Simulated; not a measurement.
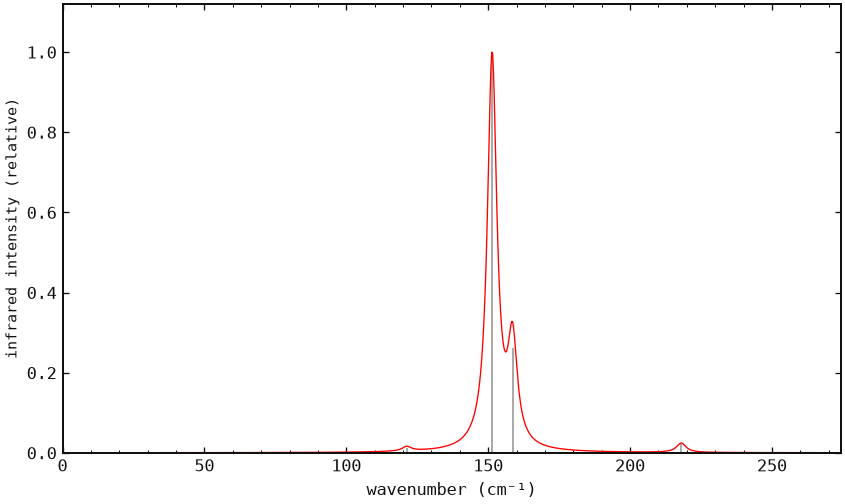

The picture above shows the infrared spectrum of the zone-centre phonons for NaYSe₂, space group R-3m (No. 166). Lines are broadened by Lorentzians of 4 cm⁻¹ full width; the spectrum is scaled to its strongest line. These are zero-field (TO) frequencies; inactive modes don't show.

Structure:
```
CELL_PARAMETERS angstrom
2.04365 1.17990 6.89099
-2.04365 1.17990 6.89099
0.00000 -2.35980 6.89099
ATOMIC_POSITIONS crystal
Na 0.00000 0.00000 0.00000
Y 0.50000 0.50000 0.50000
Se 0.75642 0.75642 0.75642
Se 0.24358 0.24358 0.24358
```

How it was computed, with an electronic-structure code: perturbation theory at the zone centre of a relaxed insulator, optical modes (intensities summed over a level), dielectric tensors and Born charges, a negative frequency is imaginary, spin-unpolarised plane waves. Level: PBEsol.

| setting | value |
| --- | --- |
| periodic directions | 3 |
| potentials | PAW |
| wave cutoff | 420 eV |
| k mesh | 6×6×6 |

Question: Which are the strongest infrared lines?

Answer: The strongest infrared line is at 151.4 cm⁻¹, followed by 158.6 (26 % of it).

Limits of the calculation: response not fully shown to be converged on the k mesh.

The computed values:

| frequency (cm⁻¹) | degeneracy | infrared ((debye/Å)²/amu) |
| --- | --- | --- |
| 121.3 | 2 | 0.234 |
| 128.8 | 2 | 0 |
| 151.4 | 2 | 20.2 |
| 158.6 | 1 | 5.26 |
| 162.3 | 1 | 0 |
| 218.0 | 1 | 0.479 |

Cost: the PBEsol phonon run behind this needed 2 min of wall time on 2 threads of Intel Xeon 6975P-C (Granite Rapids), with a peak memory of 1.4 GiB. Command: `dft run input.yaml --threads 2 --pin off --max-ram 2211MiB --backend cpu --events-out ev --progress --plain --runs-dir out`. The host was shared, so the time is rough. The program was a development build.
